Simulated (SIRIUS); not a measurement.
**A series of single points on AgI**

System: AgI (Fm-3m, 2 atoms in the cell).
Method: Kohn-Sham DFT of a periodic cell, PBE, dojo-sr-pbe-0.4.1-standard, no spin polarisation (SIRIUS 7.10.0).

The 7 runs differ only in the geometry, by an even scaling of the cell at fixed fractional positions. The structure derives from a Materials Project entry.

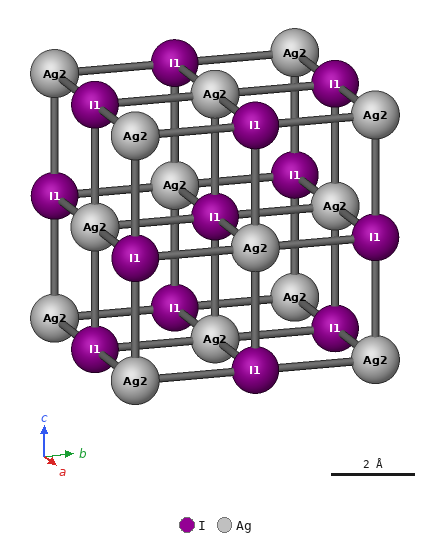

Figure 1. The structure of run 4 (ball-and-stick view of the cell 4 times as large as that of the calculation, set on its symmetry axes, seen slightly off an axis; atoms are numbered from 1 in the order of the input).

## Input of run 4
```
{
  "control": {
    "processing_unit": "cpu",
    "verbosity": 2,
    "num_bands_to_print": 21,
    "print_forces": true,
    "print_stress": true
  },
  "parameters": {
    "electronic_structure_method": "pseudopotential",
    "xc_functionals": ["XC_GGA_X_PBE", "XC_GGA_C_PBE"],
    "gk_cutoff": 9.1,
    "pw_cutoff": 18.2,
    "ngridk": [8, 8, 8],
    "shiftk": [0, 0, 0],
    "smearing": "fermi_dirac",
    "smearing_width": 0.0018374661,
    "num_bands": 21,
    "num_mag_dims": 0,
    "num_dft_iter": 100,
    "energy_tol": 1e-08,
    "density_tol": 1e-06
  },
  "iterative_solver": {
    "type": "davidson",
    "min_tolerance": 1e-10
  },
  "mixer": {
    "type": "anderson",
    "beta": 0.7,
    "max_history": 8
  },
  "settings": {
    "tol_ne": 1e-10
  },
  "unit_cell": {
    "lattice_vectors": [
      [0.0, 0.707106781187, 0.707106781187],
      [0.707106781187, 0.0, 0.707106781187],
      [0.707106781187, 0.707106781187, 0.0]
    ],
    "lattice_vectors_scale": 8.2432531924,
    "atom_coordinate_units": "lattice",
    "atom_types": ["I", "Ag"],
    "atom_files": {
      "I": "I.json",
      "Ag": "Ag.json"
    },
    "atoms": {
      "I": [
        [0.5, 0.5, 0.5]
      ],
      "Ag": [
        [0.0, 0.0, 0.0]
      ]
    }
  }
}
```

Command:
```bash
upf_to_json I.upf
upf_to_json Ag.upf
OMP_NUM_THREADS=1 sirius.scf --input=sirius.json --output=out.json --task=0
```

Lattice vectors (Å) and fractional positions of run 4:
```
   0.000000    3.084500    3.084500
   3.084500    0.000000    3.084500
   3.084500    3.084500    0.000000
I   0.500000  0.500000  0.500000
Ag  0.000000  0.000000  0.000000
```

Run 2 has the same physical settings and fractional positions; its lattice vectors (Å) are:
```
   0.000000    3.042812    3.042812
   3.042812    0.000000    3.042812
   3.042812    3.042812    0.000000
```

## Results, with one run withheld

| run | volume per atom (Å³) | free energy per atom, from the lowest run given (meV) | pressure (GPa) | gap on the mesh (eV) |
| --- | --- | --- | --- | --- |
| 1 | 27.586 | 11.92 | 2.35 | 0.57 |
| 2 | 28.173 | ? | ? | ? |
| 3 | 28.759 | 1.02 | 0.60 | 0.68 |
| 4 | 29.346 | 0.00 | −0.12 | 0.73 |
| 5 | 29.933 | 1.48 | −0.76 | 0.78 |
| 6 | 30.520 | 5.15 | −1.32 | 0.83 |
| 7 | 31.107 | 10.74 | −1.81 | 0.88 |

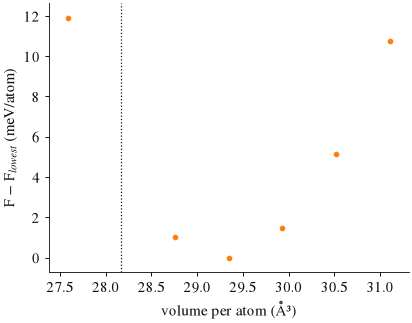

Figure 2. Free energy per atom of the runs given; the dotted line marks run 2.

What should run 2 give?

A cubic polynomial in V^(−2/3) (the Birch–Murnaghan form), fitted to the 6 runs given, misses them by under 0.01 meV per atom. With x = V^(−2/3) − 0.10473 Å⁻², it reads F = 0.17002 − 681.24 x + 6.3095e+05 x² + 4.2671e+06 x³ (meV per atom). At run 2 it gives 4.86 meV per atom, and the run itself gives 4.86. The slope of the fit gives a pressure −dF/dV of 1.47 GPa there, and the run prints 1.42 GPa. The fit has its minimum at 29.279 Å³ per atom, where V d²F/dV² gives 34.4 GPa: the bulk modulus at this level, since symmetry fixes the shape and the positions. The gap on the mesh goes, without turning, from 0.57 eV in run 1 to 0.88 eV in run 7; run 2 has 0.63 eV. These are gaps of this functional on this mesh, which can miss the band edges; they aren't the measured gap.

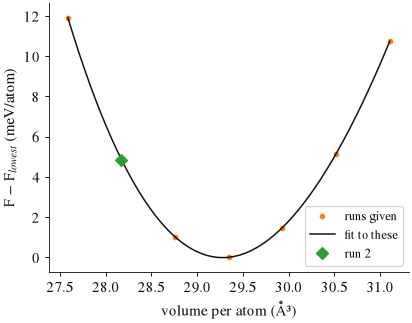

Figure 3. The fit and the withheld run.

## Some lines of the output (run 2)
```
[...]
[find] band gap (eV)                  :       0.62623744
[find] Efermi                         :       0.31068900
[find] band gap (eV)                  :       0.62625928
[find] Efermi                         :       0.31068811
[find] band gap (eV)                  :       0.62625365
[find] Efermi                         :       0.31068831
[find] band gap (eV)                  :       0.62625267
[find] Efermi                         :       0.31068823
[find] band gap (eV)                  :       0.62625369
[find] Efermi                         :       0.31068827
[find] band gap (eV)                  :       0.62625392
[find] band gap (eV)                  :       0.62625419
[find] Efermi                         :       0.31068826
[find] band gap (eV)                  :       0.62625423
```

Run times: 7 timed runs behind this (PBE single point; inputs of 2 atoms) took 89 s to 1.8 min of wall time each (median 99 s), on one thread of Arm Neoverse V1. The hosts were shared, so the times are rough.
